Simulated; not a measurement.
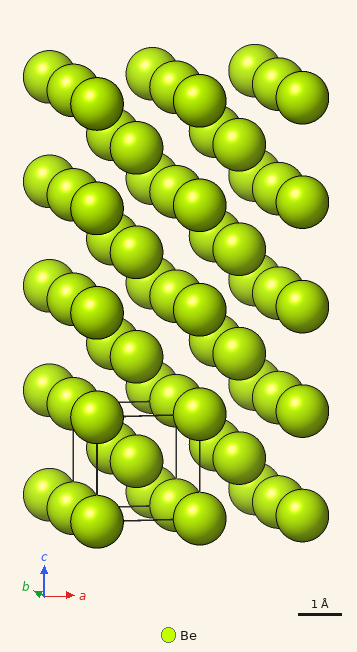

Reference structure: a symmetric starting cell of Be. A spheres-only model of the conventional cell (2 times the calculation's cell), repeated 2 × 2 × 4 with one cell outlined, seen slightly off an axis. Lengths and directions refer to the drawn axes.

Theory: DFT PBE, scalar-relativistic, plane waves, PAW. Set-up: plane-wave cutoff 420 eV; k-point mesh 24 × 24 × 24; occupations gaussian; smearing width 0.1 eV; no spin polarisation.

The variant: All lengths are scaled by +3.1 % (volume +9.5 %), the atoms keeping their fractional coordinates. No relaxation follows. The starting cell wasn't computed here and needn't be at equilibrium, so the pressure needn't be due to the change alone.

What does the calculation give for the changed structure?

The pressure is −10.2 GPa (not all of it need come from the change, since the unchanged cell can be under pressure at this level too). All forces vanish by symmetry. Some distances before and after: Be–Be 2.170 → 2.237 Å. The space group stays Im-3m (No. 229).

The changed structure in the same view:

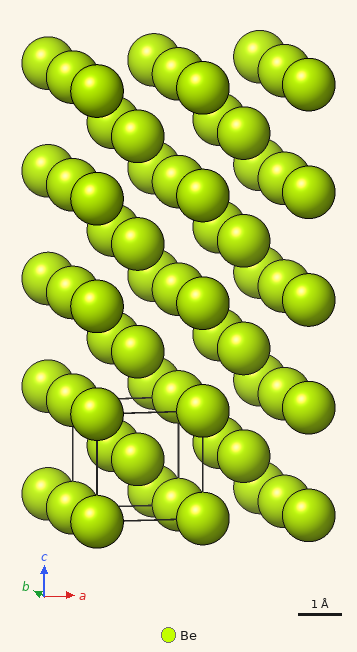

The PBE single point behind this needed 5.5 s on one thread (processor not recorded). Command: `dft run input.yaml --threads 1 --pin off --max-ram 1331MiB --backend cpu --events-out ev --progress --plain --runs-dir out`. The program was a development build.
